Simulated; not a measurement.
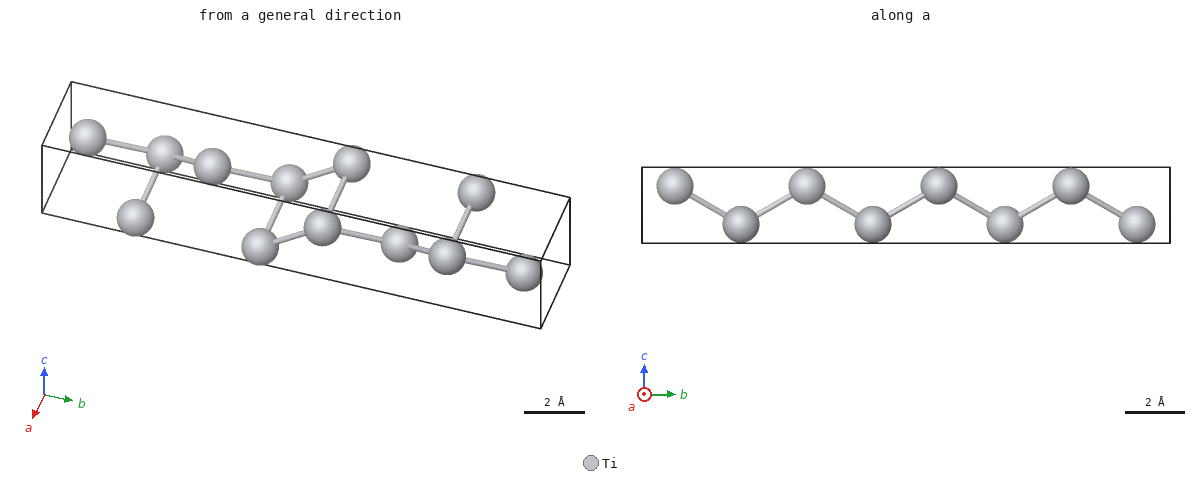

We look at a ball-and-stick model of the crystal from a general direction and along the a axis. One conventional unit cell is framed, with atoms on its boundary repeated.

The box has a = 2.780 Å, b = 18.160 Å, c = 2.780 Å, α = 90.00°, β = 109.47°, γ = 90.00°.

How many atoms are there in one cell?

8 (titanium), counting shared atoms by their share.

Identify the Bravais lattice.

Base-centred monoclinic.

Give the space group.

C2/c (No. 15), with Ti on 4e and Ti on 4e.

Describe the bonded network.

The bonds build a three-dimensional framework.

The structure comes from a measured structure from the Crystallography Open Database. The cell was then strained or its atoms displaced on purpose. It was the input of a calculation with the program.

Run time: the PBEsol single point behind this (4 atoms in its input) took 86 s on 2 threads of Arm Neoverse V1, with a peak memory of 2.2 GiB. The host was shared, and the program was a development build.
